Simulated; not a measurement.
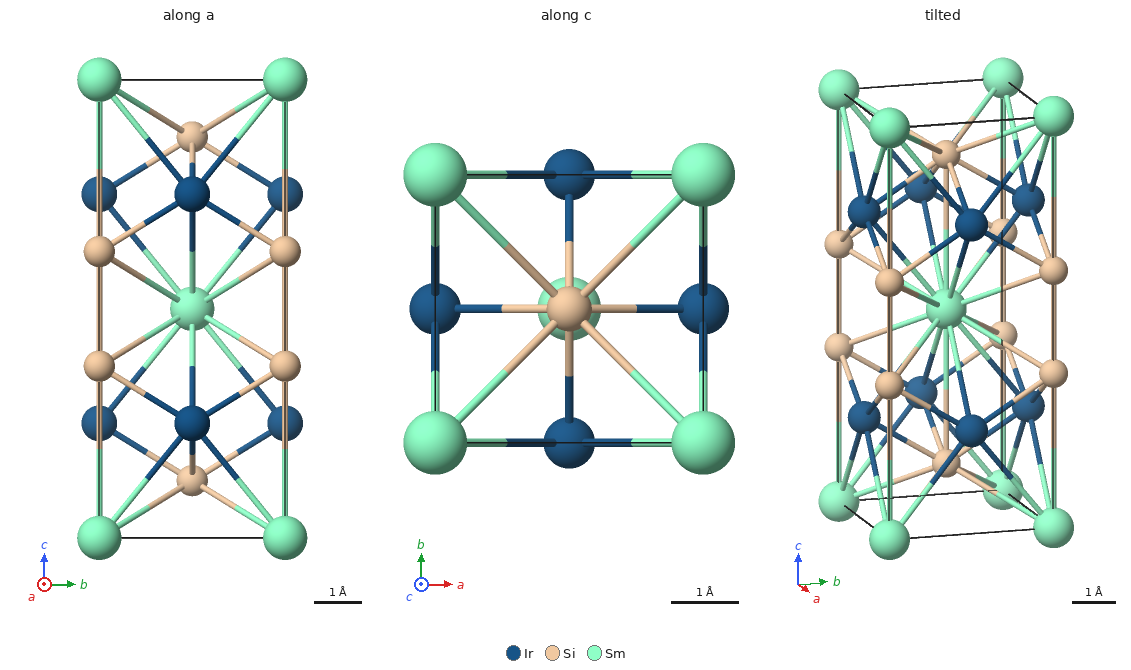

This ball-and-stick model is shown along the a axis, along the c axis and slightly off an axis. Lines trace the edges of the conventional unit cell.

Bonding distances used: Ir–Si up to 2.97 Å, Ir–Sm up to 3.56 Å, Si–Si up to 2.58 Å, Si–Sm up to 3.90 Å (cut-off distances).

> What composition does the cell have?

SmSi$_{2}$Ir$_{2}$. The cell holds 2 Sm, 4 Si, 4 Ir, counting shared atoms by their share.

> State the lattice type.

Body-centred tetragonal.

> What space-group symmetry does the structure have?

I4/mmm (No. 139), with Ir on 4d, Si on 4e and Sm on 2a.

> What extended units do the bonds make?

The bonds build a three-dimensional framework.

The structure is a structure as deposited in the Crystallography Open Database, scaled to 96.1 % of the listed volume; no relaxation was done. A calculation with the program used it as input.

At this level of theory the cell isn't at rest (compressed, at 17 GPa), so its distances can differ from those at equilibrium, the more so the softer the solid.

Run time: the run behind this (10 atoms in its input) took 4.5 min on 2 threads (processor not recorded). The program was a development build.
